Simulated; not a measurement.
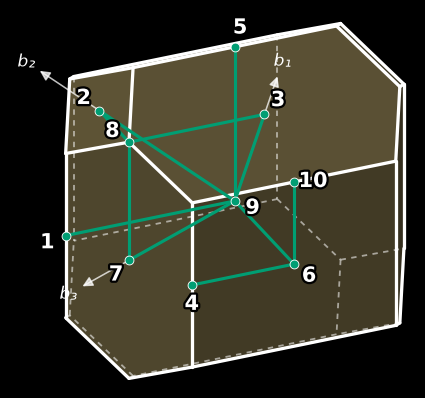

The first Brillouin zone of a body-centred orthorhombic lattice (oI; extended symbol oI3) is drawn with its special points numbered. Crystal: BeCl2, coordinates from a relaxation (final pressure about 20 GPa) with DFT, PAW plane waves, pbe; the starting structure was generated, so it need not be a known form of this composition. Symmetry computed with spglib at a tolerance of 0.002 Å; standard conventional cell.

a = 4.300 Å, b = 8.618 Å, c = 4.758 Å, α = 90.00°, β = 90.00°, γ = 90.00°.

Labels and path follow the convention of Hinuma et al. (2017), as computed by seekpath; the arrows show the directions of the reciprocal primitive vectors b₁, b₂, b₃, in which coordinates are given.

Q: Which special point is each number?

A:
```
no.  label             coordinates
  1     Σ₀  (−0.312, 0.312, 0.312)
  2      R             (0, 1/2, 0)
  3      S             (1/2, 0, 0)
  4     F₀  (0.312, −0.312, 0.688)
  5     Λ₀  (0.326, 0.326, −0.326)
  6      X        (1/2, −1/2, 1/2)
  7      T             (0, 0, 1/2)
  8      W         (1/4, 1/4, 1/4)
  9      Γ               (0, 0, 0)
 10     G₀  (0.674, −0.326, 0.326)
```

Time and hardware: the run behind this (6 atoms in its input) took 44 s of wall time on 2 threads of Arm Neoverse V2. Command: `dft run input.yaml --threads 2 --pin off --max-ram 3584MiB --backend cpu --events-out ev --progress --plain --runs-dir out`. The host was shared with other jobs. The program was a development build.
